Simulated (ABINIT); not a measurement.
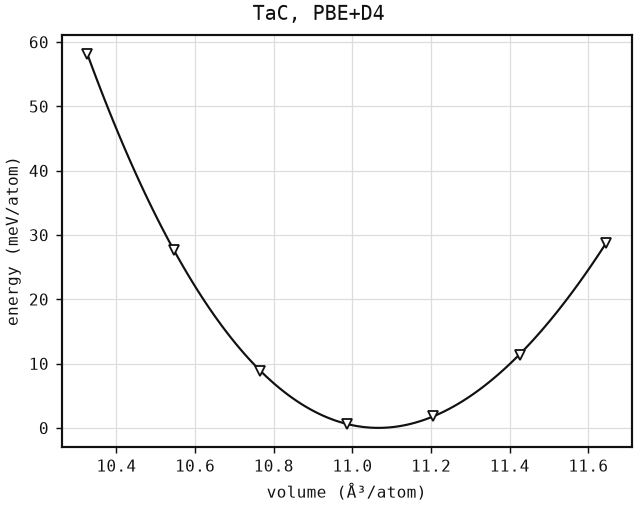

The plot gives the computed energy against volume for TaC, space group Fm-3m (No. 225).

Cell as given: a = 3.144 Å, b = 3.144 Å, c = 3.144 Å, α = 60.00°, β = 60.00°, γ = 60.00°; 2 atoms.

Method: plane-wave DFT, no spin polarisation; energies at scaled volumes of the given cell, shape and fractions fixed, counted from the fit's minimum, third-order Birch-Murnaghan fit (ABINIT 10.8.3). Level: PBE with D4.

```json
{"setting": "k mesh", "value": "10×10×10"}
{"setting": "occupations", "value": "Fermi–Dirac"}
{"setting": "smearing width", "value": "0.05 eV"}
{"setting": "potentials", "value": "JTH PAW PBE v2.0"}
{"setting": "wave cutoff", "value": "544.2 eV"}
{"setting": "program settings", "value": "ecut fine grid 1088.46 eV"}
```

Give the values behind the plot as a table.

| volume (Å³/atom) | energy (meV/atom) |
| --- | --- |
| 10.33 | 58.13 |
| 10.55 | 27.65 |
| 10.77 | 8.92 |
| 10.99 | 0.60 |
| 11.21 | 1.84 |
| 11.42 | 11.33 |
| 11.64 | 28.69 |

Keep in mind: pressures at fixed basis lie under the slope of the energies.

Timing: the PBE+D4 equation of state behind this (2 atoms in its input) took 2.5 min of wall time on one thread of Arm Neoverse V1. The host was shared with other jobs, which can slow a run.
